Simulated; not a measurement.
## A point defect in LiNbO3: an electron-density study

Supercell: a = 7.45 Å, b = 7.45 Å, c = 7.45 Å, α = 87.26°, β = 87.26°, γ = 87.26°.

All numbers below come from DFT PBE, scalar-relativistic, plane waves, PAW.

Core electrons are frozen (PAW), so the maps are meaningful between the atoms, not at the nuclei.

### 1. The defect

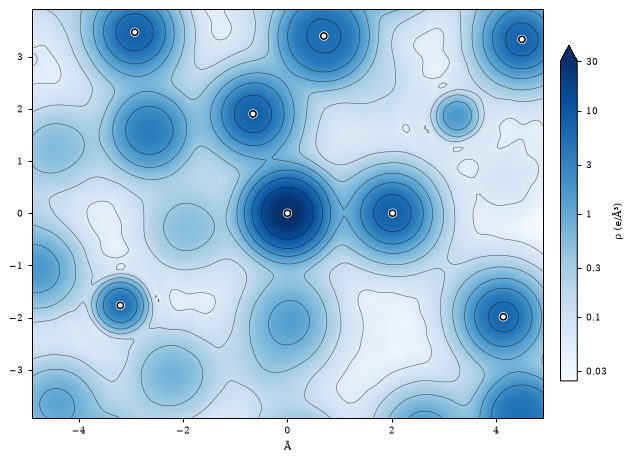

A point defect in LiNbO3, in a 40-site supercell (relaxed): valence pseudo-density, on a plane through the defect site (centre) and two of its neighbours; periodic copies of the defect may show near the edges. Circles mark nuclei.

Host space group R-3c; k mesh 3×3×3, Gaussian smearing of 0.05 eV; spin-polarised. The whole host distorts in the relaxation (its database cell isn't a minimum at this level), so more than the defect changes. Periodic copies of the defect are only 7.4 Å apart, so its states may overlap. The defect started at one place with small seeded moments; other sites and spin states weren't tried.

Q: Which defect is it: interstitial H, Hf on a lithium site or a niobium vacancy?

A: Hf on a lithium site: the site holds an atom whose density differs from that of its host twins. Counted by group (filled d shells left out), the cell holds 3 valence electrons more than the perfect one.

### 2. Spin

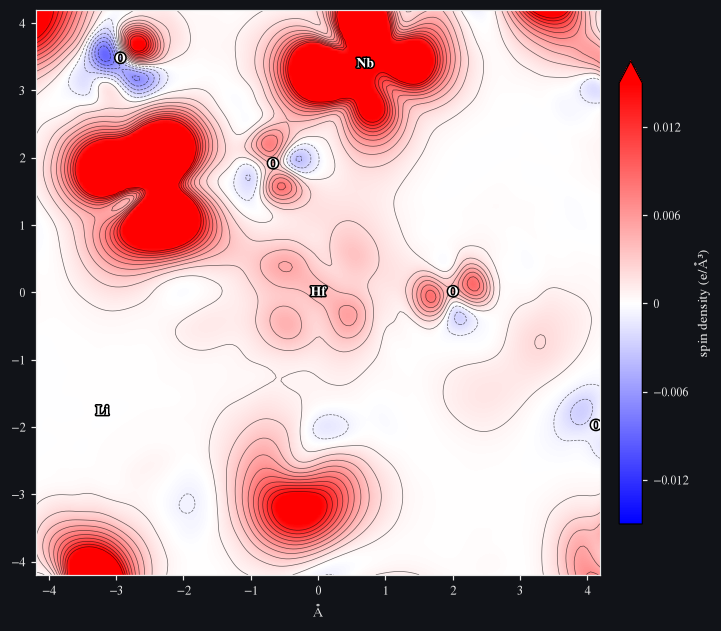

Hf on a lithium site in LiNbO3 (40-site supercell, relaxed). Spin density (up less down): a map on a plane through the defect site (centre) and two of its neighbours; periodic copies of the defect may show near the edges.

Q: What does the spin density show?

A: The supercell carries 1.3 μB, not a whole number, so levels are partly filled under the smearing.
The unpaired spin is spread over seven of the cell's eight Nb atoms, so it isn't localised in this cell: about 15 % lies on the seven atoms within 2.2 Å of the site, out of 40. The largest shares are on one Nb atom 2.9 Å from the site (15 %), three Nb atoms 3.1 Å from the site (30 % together) and three Nb atoms 3.5 Å from the site (20 % together).
Shares are sums over atomic cells sized by the Bader volumes.
The cell has no gap at its Fermi level, so the moment rests on partly filled levels; PBE's spreading of carriers and the small cell can cause this, and an isolated defect may keep a whole moment.
The cell has no gap at its Fermi level, and in so small a cell a shallow state also piles up near the site, so this doesn't show a bound level.

### 3. Changing the charge

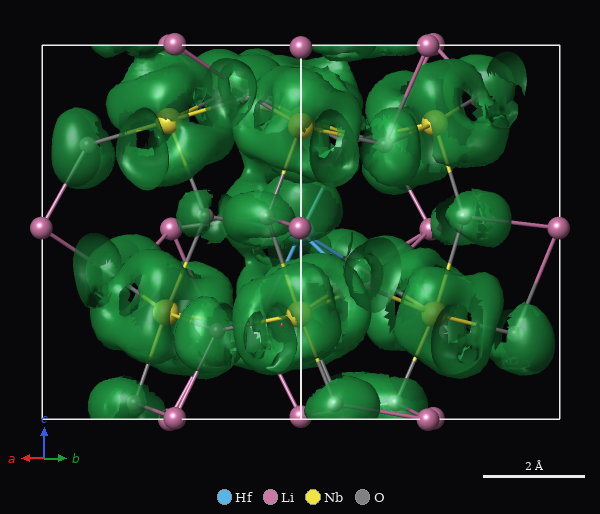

Hf on a lithium site in LiNbO3 (40-site supercell, charge +1 at the neutral defect's positions). Change of density from the neutral defect, for each electron removed, positive where density is lost: green surfaces at +0.003 and red ones at −0.003 1/Å³, in the supercell (defect at the centre) seen along [110] (the regions close to the nuclei are left out). Cores are masked to 1.0 Å (Hf), 0.8 Å (Li), 1.0 Å (Nb) and 0.6 Å (O).

Host space group R-3c; k mesh 3×3×3, Gaussian smearing of 0.05 eV; spin-polarised; the charge is compensated by a uniform background, with no correction for the cell's size. The whole host distorts in the relaxation (its database cell isn't a minimum at this level), so more than the defect changes. The Hf atom has relaxed 0.5 Å away from where it was put; distances are from its end position. Periodic copies of the defect are only 7.4 Å apart, so its states may overlap. The defect started at one place with small seeded moments; other sites and spin states weren't tried.

Q: Does the defect hold the charge?

A: The map is the change of the whole density, so it holds the host's screening as well as the carrier: under 10 % of it stands above the even share that like atoms far from the site hold, and about 15 % lies on the seven atoms within 2.2 Å of the site, out of 40.
- Shares are sums over atomic cells sized by the Bader volumes.
- The moment goes from 1.3 to 1.0 μB; a value that isn't whole means levels partly filled under the smearing.
- The charged cell has no gap at its Fermi level and the moment changes by less than the charge: the charge is exchanged largely with partly filled bands or levels, so in this small cell it isn't a clean charge state of the defect, whatever the isolated defect does.
- The neutral cell has no gap at its Fermi level: its highest electrons sit in a partly filled band, so moments needn't be whole; PBE's narrow gaps, its spreading of carriers and the small cell can add to this.

Run times: 4.3 min (neutral defect), 8.3 s (perfect supercell) and 4.7 min (charged defect), on 4 threads of Arm Neoverse V2, with other jobs on the host.
